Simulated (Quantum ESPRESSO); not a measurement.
## Electronic-structure run, with input and output: TaS$_{2}$ (part 3 of 3)

TaS$_{2}$ (P6₃/mmc, 6 atoms in the cell); Kohn-Sham DFT of a periodic cell, r2SCAN, SG15 PBE 1.2, no spin polarisation (Quantum ESPRESSO 7.5); cutoff 1020.43 eV, 7×7×2 k-mesh, fermi-dirac of 0.05 eV. The structure derives from a Materials Project entry.

Geometry of the input (Å; fractional positions):
```
3.3385  0.0000  0.0000
-1.6693  2.8912  0.0000
0.0000  0.0000  12.5511
Ta 0.0000  0.0000  0.7500
Ta 0.0000  0.0000  0.2500
S  0.3333  0.6667  0.3735
S  0.6667  0.3333  0.8735
S  0.6667  0.3333  0.6265
S  0.3333  0.6667  0.1265
```

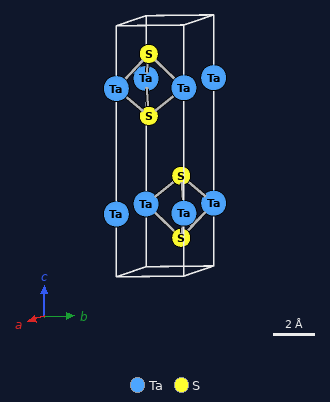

Fig. 1: The structure (ball-and-stick view of the cell of the calculation, seen slightly off an axis).

### The program's output, continued
```
   -57.8683 -57.8682 -24.2526 -24.2525 -24.1059 -24.1058 -24.0796 -24.0795
    -7.1121  -7.1120  -7.1097  -7.1096  -7.0521  -7.0520  -7.0373  -7.0372
    -7.0372  -7.0371  -7.0326  -7.0325  -7.0307  -7.0307  -1.3166  -1.3166
    -0.7102  -0.7101   6.7112   6.7112   7.5794   7.5795   8.0181   8.0182
     8.9411   8.9412   9.6935   9.6935  10.5865  10.5866  11.8641  11.8641
    15.1975  15.1976  15.6460  15.6461  16.3180  16.3181  17.3155  17.3155
    19.7393  19.7394  20.7772

          k = 0.3623-0.2092 0.0000 (  8981 PWs)   bands (ev):

   -57.8720 -57.8719 -24.2008 -24.2007 -24.0946 -24.0945 -24.0651 -24.0650
    -7.1186  -7.1185  -7.1043  -7.1042  -7.0522  -7.0521  -7.0372  -7.0371
    -7.0369  -7.0368  -7.0351  -7.0350  -7.0290  -7.0289  -1.8587  -1.7114
    -0.9761  -0.7641   6.6871   7.1401   7.6278   7.9024   8.0931   8.5571
     9.3458   9.4213  10.0895  10.1459  10.1774  11.1426  11.7569  11.9622
    14.9769  15.0906  15.2416  15.7542  15.8308  16.2988  16.6533  16.8983
    19.3914  20.4341  20.7128

          k = 0.3623-0.2092-0.1686 (  8974 PWs)   bands (ev):

   -57.8720 -57.8719 -24.2008 -24.2007 -24.0946 -24.0945 -24.0651 -24.0650
    -7.1186  -7.1185  -7.1043  -7.1042  -7.0522  -7.0521  -7.0372  -7.0371
    -7.0369  -7.0368  -7.0351  -7.0350  -7.0290  -7.0289  -1.7930  -1.7930
    -0.8626  -0.8625   6.9218   6.9219   7.6355   7.6355   8.4359   8.4360
     9.3814   9.3814  10.1357  10.1357  10.6022  10.6023  11.8965  11.8965
    15.1608  15.1608  15.2683  15.2684  16.1843  16.1844  16.7804  16.7804
    19.8890  19.8890  20.6962

          k = 0.3623-0.0000 0.0000 (  8977 PWs)   bands (ev):

   -57.8736 -57.8735 -24.1597 -24.1596 -24.1013 -24.1012 -24.0651 -24.0650
    -7.1218  -7.1217  -7.1017  -7.1016  -7.0505  -7.0504  -7.0411  -7.0410
    -7.0367  -7.0366  -7.0333  -7.0332  -7.0292  -7.0291  -2.0618  -1.9048
    -1.0484  -0.8118   6.6784   7.4905   7.7880   7.8126   8.5234   8.8540
     9.1645   9.4054   9.8017   9.8554  10.6144  11.3499  12.1008  12.1551
    14.7135  15.0444  15.2668  15.4128  15.7109  15.8508  16.6988  16.8459
    20.0434  20.3073  21.3351

          k = 0.3623-0.0000-0.1686 (  8968 PWs)   bands (ev):

   -57.8736 -57.8735 -24.1597 -24.1596 -24.1013 -24.1012 -24.0651 -24.0650
    -7.1218  -7.1217  -7.1017  -7.1016  -7.0505  -7.0504  -7.0411  -7.0410
    -7.0367  -7.0366  -7.0333  -7.0332  -7.0292  -7.0291  -1.9914  -1.9914
    -0.9226  -0.9226   7.0087   7.0089   7.7833   7.7833   8.8315   8.8316
     9.2469   9.2469   9.8282   9.8282  10.9351  10.9352  12.1416  12.1417
    14.9527  14.9529  15.2814  15.2815  15.7792  15.7793  16.7819  16.7820
    20.2046  20.2047  21.4310

          k = 0.5435 0.3138 0.0000 (  8969 PWs)   bands (ev):

   -57.8672 -57.8671 -24.2963 -24.2961 -24.0877 -24.0876 -24.0753 -24.0752
    -7.1118  -7.1116  -7.1096  -7.1095  -7.0547  -7.0547  -7.0392  -7.0391
    -7.0331  -7.0330  -7.0328  -7.0327  -7.0298  -7.0297  -1.1955  -1.1119
    -0.7366  -0.6222   6.1533   6.2613   7.3532   7.7389   7.9076   8.0751
     8.8931   8.9756   9.9033  10.4416  10.5891  10.8759  11.5716  11.8216
    15.3962  15.4581  15.6320  15.9381  16.2522  16.9364  17.0881  17.4579
    18.0038  18.6941  20.4355

          k = 0.5435 0.3138-0.1686 (  8974 PWs)   bands (ev):

   -57.8672 -57.8671 -24.2963 -24.2961 -24.0877 -24.0876 -24.0753 -24.0752
    -7.1118  -7.1116  -7.1096  -7.1095  -7.0547  -7.0547  -7.0392  -7.0391
    -7.0331  -7.0330  -7.0328  -7.0327  -7.0298  -7.0297  -1.1585  -1.1584
    -0.6747  -0.6747   6.2156   6.2157   7.4621   7.4622   8.0525   8.0526
     8.9326   8.9327  10.3480  10.3481  10.5166  10.5167  11.7452  11.7453
    15.4245  15.4246  15.7471  15.7472  16.5758  16.5759  17.2706  17.2707
    18.5697  18.5698  20.2130

          k = 0.5435 0.5229 0.0000 (  8984 PWs)   bands (ev):

   -57.8659 -57.8658 -24.2929 -24.2928 -24.1245 -24.1244 -24.0700 -24.0699
    -7.1141  -7.1140  -7.1069  -7.1068  -7.0531  -7.0530  -7.0390  -7.0389
    -7.0340  -7.0339  -7.0322  -7.0321  -7.0314  -7.0313  -0.9966  -0.9455
    -0.6476  -0.5726   6.3476   6.3895   7.0925   7.3038   8.0285   8.1088
     8.8062   9.0320   9.4945   9.7384   9.9745  10.6755  12.0016  12.1979
    15.1910  15.2262  16.0050  16.2561  16.6768  16.8355  16.8995  17.5970
    17.9053  19.1944  20.9312

          k = 0.5435 0.5229-0.1686 (  8968 PWs)   bands (ev):

   -57.8659 -57.8658 -24.2929 -24.2928 -24.1245 -24.1244 -24.0700 -24.0699
    -7.1141  -7.1140  -7.1069  -7.1068  -7.0531  -7.0530  -7.0390  -7.0389
    -7.0340  -7.0339  -7.0322  -7.0321  -7.0314  -7.0313  -0.9736  -0.9736
    -0.6076  -0.6076   6.3774   6.3774   7.1708   7.1708   8.0736   8.0737
     8.9205   8.9206   9.6129   9.6129  10.3139  10.3139  12.1255  12.1255
    15.2087  15.2087  16.1254  16.1255  16.8233  16.8234  17.0040  17.0041
    18.7775  18.7777  21.1789

          k = 0.5435 0.7321 0.0000 (  8923 PWs)   bands (ev):

   -57.8653 -57.8652 -24.2571 -24.2570 -24.1758 -24.1757 -24.0676 -24.0675
    -7.1152  -7.1151  -7.1057  -7.1056  -7.0503  -7.0502  -7.0374  -7.0374
    -7.0360  -7.0359  -7.0337  -7.0337  -7.0326  -7.0325  -0.9196  -0.8735
    -0.5985  -0.5417   6.8408   6.9496   6.9862   7.0048   7.9341   8.3344
     8.4459   8.6600   8.8309   9.2237  10.0888  10.3629  12.3875  12.3948
    14.6865  14.7620  16.1804  16.3509  16.4832  16.6667  17.7519  17.8542
    18.9176  19.2661  20.5715

          k = 0.5435 0.7321-0.1686 (  8952 PWs)   bands (ev):

   -57.8653 -57.8652 -24.2571 -24.2570 -24.1758 -24.1757 -24.0676 -24.0675
    -7.1152  -7.1151  -7.1057  -7.1056  -7.0503  -7.0502  -7.0374  -7.0374
    -7.0360  -7.0359  -7.0337  -7.0337  -7.0326  -7.0325  -0.8985  -0.8985
    -0.5682  -0.5681   6.9179   6.9179   6.9605   6.9605   8.1402   8.1402
     8.5257   8.5257   9.0402   9.0402  10.2435  10.2435  12.4026  12.4027
    14.7220  14.7220  16.1212  16.1214  16.7606  16.7608  17.6607  17.6608
    19.4954  19.4954  20.1038

          k = 0.5435 0.9413 0.0000 (  8984 PWs)   bands (ev):

   -57.8659 -57.8658 -24.2929 -24.2928 -24.1245 -24.1244 -24.0700 -24.0699
    -7.1141  -7.1140  -7.1069  -7.1068  -7.0531  -7.0530  -7.0390  -7.0389
    -7.0340  -7.0339  -7.0322  -7.0321  -7.0314  -7.0313  -0.9966  -0.9455
    -0.6476  -0.5726   6.3476   6.3895   7.0925   7.3038   8.0285   8.1088
     8.8062   9.0320   9.4945   9.7384   9.9745  10.6755  12.0016  12.1979
    15.1910  15.2262  16.0050  16.2561  16.6768  16.8355  16.8995  17.5970
    17.9053  19.1944  20.9309

          k = 0.5435 0.9413-0.1686 (  8968 PWs)   bands (ev):

   -57.8659 -57.8658 -24.2929 -24.2928 -24.1245 -24.1244 -24.0700 -24.0699
    -7.1141  -7.1140  -7.1069  -7.1068  -7.0531  -7.0530  -7.0390  -7.0389
    -7.0340  -7.0339  -7.0322  -7.0321  -7.0314  -7.0313  -0.9736  -0.9736
    -0.6076  -0.6076   6.3774   6.3774   7.1708   7.1708   8.0736   8.0737
     8.9205   8.9206   9.6129   9.6129  10.3139  10.3139  12.1255  12.1255
    15.2087  15.2087  16.1254  16.1255  16.8233  16.8234  17.0040  17.0041
    18.7775  18.7777  21.1793

          k = 0.5435-0.3138 0.0000 (  8969 PWs)   bands (ev):

   -57.8672 -57.8671 -24.2963 -24.2961 -24.0877 -24.0876 -24.0753 -24.0752
    -7.1118  -7.1116  -7.1096  -7.1095  -7.0547  -7.0547  -7.0392  -7.0391
    -7.0331  -7.0330  -7.0328  -7.0327  -7.0298  -7.0297  -1.1955  -1.1119
    -0.7366  -0.6222   6.1533   6.2613   7.3532   7.7389   7.9076   8.0751
     8.8931   8.9756   9.9033  10.4416  10.5891  10.8759  11.5716  11.8216
    15.3962  15.4581  15.6320  15.9381  16.2522  16.9364  17.0881  17.4579
    18.0038  18.6941  20.4354

          k = 0.5435-0.3138-0.1686 (  8974 PWs)   bands (ev):

   -57.8672 -57.8671 -24.2963 -24.2961 -24.0877 -24.0876 -24.0753 -24.0752
    -7.1118  -7.1116  -7.1096  -7.1095  -7.0547  -7.0547  -7.0392  -7.0391
    -7.0331  -7.0330  -7.0328  -7.0327  -7.0298  -7.0297  -1.1585  -1.1584
    -0.6747  -0.6747   6.2156   6.2157   7.4621   7.4622   8.0525   8.0526
     8.9326   8.9327  10.3480  10.3481  10.5166  10.5167  11.7452  11.7453
    15.4245  15.4246  15.7471  15.7472  16.5758  16.5759  17.2706  17.2707
    18.5697  18.5698  20.2132

          k = 0.5435-0.1046 0.0000 (  8957 PWs)   bands (ev):

   -57.8683 -57.8682 -24.2526 -24.2525 -24.1059 -24.1058 -24.0796 -24.0795
    -7.1121  -7.1120  -7.1097  -7.1096  -7.0521  -7.0520  -7.0373  -7.0372
    -7.0372  -7.0371  -7.0326  -7.0325  -7.0307  -7.0307  -1.3661  -1.2540
    -0.7897  -0.6436   6.6251   6.7724   7.5760   7.7689   7.7948   8.1337
     8.7382   9.0972   9.6434   9.7628  10.2738  10.9174  11.7889  11.9103
    14.9312  15.4676  15.6369  15.7802  16.0225  16.4368  17.2952  17.4465
    19.2373  19.8963  20.8816

          k = 0.5435-0.1046-0.1686 (  8948 PWs)   bands (ev):

   -57.8683 -57.8682 -24.2526 -24.2525 -24.1059 -24.1058 -24.0796 -24.0795
    -7.1121  -7.1120  -7.1097  -7.1096  -7.0521  -7.0520  -7.0373  -7.0372
    -7.0372  -7.0371  -7.0326  -7.0325  -7.0307  -7.0307  -1.3166  -1.3166
    -0.7102  -0.7101   6.7112   6.7112   7.5794   7.5795   8.0181   8.0182
     8.9411   8.9412   9.6935   9.6935  10.5865  10.5866  11.8641  11.8641
    15.1975  15.1976  15.6460  15.6461  16.3180  16.3181  17.3155  17.3155
    19.7393  19.7394  20.7772

          k = 0.5435 0.1046 0.0000 (  8957 PWs)   bands (ev):

   -57.8683 -57.8682 -24.2526 -24.2525 -24.1059 -24.1058 -24.0796 -24.0795
    -7.1121  -7.1120  -7.1097  -7.1096  -7.0521  -7.0520  -7.0373  -7.0372
    -7.0372  -7.0371  -7.0326  -7.0325  -7.0307  -7.0307  -1.3661  -1.2540
    -0.7897  -0.6436   6.6251   6.7724   7.5760   7.7689   7.7948   8.1337
     8.7382   9.0972   9.6434   9.7628  10.2738  10.9174  11.7889  11.9103
    14.9312  15.4676  15.6369  15.7802  16.0225  16.4368  17.2952  17.4465
    19.2373  19.8963  20.8817

          k = 0.5435 0.1046-0.1686 (  8948 PWs)   bands (ev):

   -57.8683 -57.8682 -24.2526 -24.2525 -24.1059 -24.1058 -24.0796 -24.0795
    -7.1121  -7.1120  -7.1097  -7.1096  -7.0521  -7.0520  -7.0373  -7.0372
    -7.0372  -7.0371  -7.0326  -7.0325  -7.0307  -7.0307  -1.3166  -1.3166
    -0.7102  -0.7101   6.7112   6.7112   7.5794   7.5795   8.0181   8.0182
     8.9411   8.9412   9.6935   9.6935  10.5865  10.5866  11.8641  11.8641
    15.1975  15.1976  15.6460  15.6461  16.3180  16.3181  17.3155  17.3155
    19.7393  19.7394  20.7772

     the Fermi energy is    12.0175 ev

!    total energy              =   -1073.16151051 Ry
     estimated scf accuracy    <          5.4E-09 Ry
     smearing contrib. (-TS)   =      -0.00248374 Ry
     internal energy E=F+TS    =   -1073.15902677 Ry

     The total energy is F=E-TS. E is the sum of the following terms:
     one-electron contribution =    -865.11884114 Ry
     hartree contribution      =     481.22026368 Ry
     xc contribution           =     -97.06129225 Ry
     ewald contribution        =    -592.19915706 Ry

     convergence has been achieved in  17 iterations

     Forces acting on atoms (cartesian axes, Ry/au):

     atom    1 type  1   force =    -0.00000006   -0.00000019    0.00172369
     atom    2 type  1   force =     0.00000066    0.00000025   -0.00172013
     atom    3 type  2   force =    -0.00000013   -0.00000000   -0.01189834
     atom    4 type  2   force =    -0.00000017    0.00000008   -0.01195693
     atom    5 type  2   force =    -0.00000020   -0.00000002    0.01189215
     atom    6 type  2   force =    -0.00000010   -0.00000012    0.01195957

     Total force =     0.023978     Total SCF correction =     0.000227

     Computing stress (Cartesian axis) and pressure

          total   stress  (Ry/bohr**3)                   (kbar)     P=      -30.48
  -0.00023212  -0.00000000   0.00000000          -34.15       -0.00        0.00
  -0.00000000  -0.00023212   0.00000000           -0.00      -34.15        0.00
   0.00000000   0.00000000  -0.00015728            0.00        0.00      -23.14

=------------------------------------------------------------------------------=
   JOB DONE.
=------------------------------------------------------------------------------=
```

### File pp_density.out
```
This program is part of the open-source Quantum ESPRESSO suite
     for quantum simulation of materials; please cite
         "P. Giannozzi et al., J. Phys.:Condens. Matter 21 395502 (2009);
         "P. Giannozzi et al., J. Phys.:Condens. Matter 29 465901 (2017);
         "P. Giannozzi et al., J. Chem. Phys. 152 154105 (2020);
          URL
     in publications or presentations arising from this work. More details at

     ./tmp/pwscf.save/

     WARNING: libxc functional with ID  497 depends
      on external parameters: check the user_guide of
      QE if you need to modify them or to check their
      default values.

     WARNING: libxc functional with ID  498 depends
      on external parameters: check the user_guide of
      QE if you need to modify them or to check their
      default values.

     IMPORTANT: XC functional enforced from input :
     Exchange-correlation= R2SCAN
                           (   0   0   0   0   0 497 498)
     Any further DFT definition will be discarded
     Please, verify this is what you really want

     G-vector sticks info
     --------------------
     sticks:   dense  smooth     PW     G-vecs:    dense   smooth      PW
     Sum         823     823    253                71753    71753   11963

     Using Slab Decomposition

     Reading meta-gga kinetic term

     Calling punch_plot, plot_num =   0
     Writing data to file  density.dat
     Reading data from file  density.dat

     Writing data to be plotted to file density.cube
     Plot Type: 3D                     Output format: Gaussian cube

=------------------------------------------------------------------------------=
   JOB DONE.
=------------------------------------------------------------------------------=
```

### File pp_potential.out
```
This program is part of the open-source Quantum ESPRESSO suite
     for quantum simulation of materials; please cite
         "P. Giannozzi et al., J. Phys.:Condens. Matter 21 395502 (2009);
         "P. Giannozzi et al., J. Phys.:Condens. Matter 29 465901 (2017);
         "P. Giannozzi et al., J. Chem. Phys. 152 154105 (2020);
          URL
     in publications or presentations arising from this work. More details at

     ./tmp/pwscf.save/

     WARNING: libxc functional with ID  497 depends
      on external parameters: check the user_guide of
      QE if you need to modify them or to check their
      default values.

     WARNING: libxc functional with ID  498 depends
      on external parameters: check the user_guide of
      QE if you need to modify them or to check their
      default values.

     IMPORTANT: XC functional enforced from input :
     Exchange-correlation= R2SCAN
                           (   0   0   0   0   0 497 498)
     Any further DFT definition will be discarded
     Please, verify this is what you really want

     G-vector sticks info
     --------------------
     sticks:   dense  smooth     PW     G-vecs:    dense   smooth      PW
     Sum         823     823    253                71753    71753   11963

     Using Slab Decomposition

     Reading meta-gga kinetic term

     Calling punch_plot, plot_num =  11
     Writing data to file  potential.dat
     Reading data from file  potential.dat

     Writing data to be plotted to file potential.cube
     Plot Type: 3D                     Output format: Gaussian cube

=------------------------------------------------------------------------------=
   JOB DONE.
=------------------------------------------------------------------------------=
```

### File pp_elf.out
```
This program is part of the open-source Quantum ESPRESSO suite
     for quantum simulation of materials; please cite
         "P. Giannozzi et al., J. Phys.:Condens. Matter 21 395502 (2009);
         "P. Giannozzi et al., J. Phys.:Condens. Matter 29 465901 (2017);
         "P. Giannozzi et al., J. Chem. Phys. 152 154105 (2020);
          URL
     in publications or presentations arising from this work. More details at

     ./tmp/pwscf.save/

     WARNING: libxc functional with ID  497 depends
      on external parameters: check the user_guide of
      QE if you need to modify them or to check their
      default values.

     WARNING: libxc functional with ID  498 depends
      on external parameters: check the user_guide of
      QE if you need to modify them or to check their
      default values.

     IMPORTANT: XC functional enforced from input :
     Exchange-correlation= R2SCAN
                           (   0   0   0   0   0 497 498)
     Any further DFT definition will be discarded
     Please, verify this is what you really want

     G-vector sticks info
     --------------------
     sticks:   dense  smooth     PW     G-vecs:    dense   smooth      PW
     Sum         823     823    253                71753    71753   11963

     Using Slab Decomposition

     Reading meta-gga kinetic term

     Calling punch_plot, plot_num =   8
     Message from routine do_elf_kin:
     elf/kin + US not fully implemented
     Writing data to file  elf.dat
     Reading data from file  elf.dat

     Writing data to be plotted to file elf.cube
     Plot Type: 3D                     Output format: Gaussian cube

=------------------------------------------------------------------------------=
   JOB DONE.
=------------------------------------------------------------------------------=
```

### Key numbers

| quantity | value |
| --- | --- |
| outcome | converged |
| space group (tolerance 0.01 Å) | P6₃/mmc (194) |
| electrons treated | 78 |
| free energy | −14601.1062 eV |
| Fermi energy of the self-consistent step | 12.017 eV |
| gap on the k-point mesh | none (metallic) |
| pressure | −3.05 GPa |
| largest force (length of the vector) | 0.307 eV/Å |
| hardware | 2 threads of Arm Neoverse V1, 24 GiB of memory available, shared host |
| wall time | 34 min (CPU time 68 min) |
| peak memory | 0.68 GiB |

### Notes

Further notes kept with the run: potentials made for another functional; eigenvalues not converged. Points of doubt noted for this run: coarse mesh; potentials made for another functional. Spin–orbit coupling is left out, which matters for Ta.
